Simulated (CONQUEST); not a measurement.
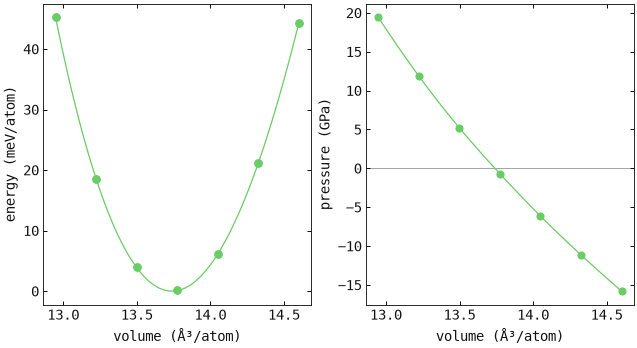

Plotted: energy and pressure against volume for Ta₂C, space group P-3m1 (No. 164).

Cell as given: a = 3.106 Å, b = 4.946 Å, c = 5.380 Å, α = 90.00°, β = 90.00°, γ = 90.00°; 6 atoms.

Calculation (CONQUEST 1.3): DFT in numerical atomic orbitals with pseudopotentials, no spin polarisation; energies at scaled volumes of the given cell, shape and fractions fixed, counted from the fit's minimum, third-order Birch-Murnaghan fit. Level: PBEsol.

- k mesh: 9×6×5
- occupations: Fermi–Dirac
- smearing width: 0.05 eV
- potentials: PseudoDojo NC PBEsol
- program settings: basis DZP, grid points 32,48,60

The numbers behind the figure:

| volume (Å³/atom) | energy (meV/atom) | pressure (GPa) |
| --- | --- | --- |
| 12.95 | 45.24 | 19.43 |
| 13.22 | 18.47 | 11.87 |
| 13.50 | 3.95 | 5.20 |
| 13.77 | 0.14 | −0.70 |
| 14.05 | 6.10 | −6.14 |
| 14.33 | 21.11 | −11.14 |
| 14.60 | 44.32 | −15.80 |

Caveats: the atomic fractions, and in a volume scan the shape, are frozen while scaling, which makes layered, chain and framework solids too stiff.

Time and hardware: the PBEsol equation of state behind this took 20 min of wall time on one thread of Intel Xeon Platinum 8488C (Sapphire Rapids). The host was shared, so the time is rough.
